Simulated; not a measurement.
System: CsHgF₃, space group Pm-3m, 5 atoms in the cell, CsHgF3 type.

Space group Pm-3m (No. 221). a = 4.570 Å, b = 4.570 Å, c = 4.570 Å, α = 90.00°, β = 90.00°, γ = 90.00°
```json
{"atom": "Cs", "site": "1a", "symmetry": "m-3m", "x": "0.0000", "y": "0.0000", "z": "0.0000"}
{"atom": "Hg", "site": "1b", "symmetry": "m-3m", "x": "0.5000", "y": "0.5000", "z": "0.5000"}
{"atom": "F", "site": "3c", "symmetry": "4/mm.m", "x": "0.0000", "y": "0.5000", "z": "0.5000"}
```

Method: DFT PBE, spin-orbit coupling, plane waves, PAW, 6×6×6 k mesh, 420 eV cutoff, Gaussian smearing of 0.05 eV.

What does the calculation give for the electronic structure? The path is Γ–X–M–Γ–R–X|R–M.

The bands leave a gap. The gap along this path is 0.56 eV and indirect, from the valence-band top at R to the conduction-band bottom at Γ; the smallest direct gap is 2.77 eV, at Γ. The direct gaps are 4.95 eV at X and 2.77 eV at Γ.

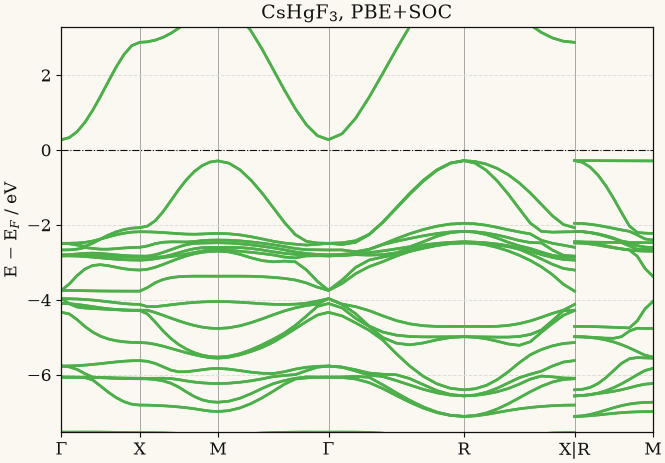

Band structure. Energies are counted from the Fermi level.

Run time: the PBE single point with spin-orbit coupling behind this (5 atoms in its input) took 16 s of wall time on 8 threads of Arm Neoverse V2, with a peak memory of 1.1 GiB. The host was shared, and the program was a development build.
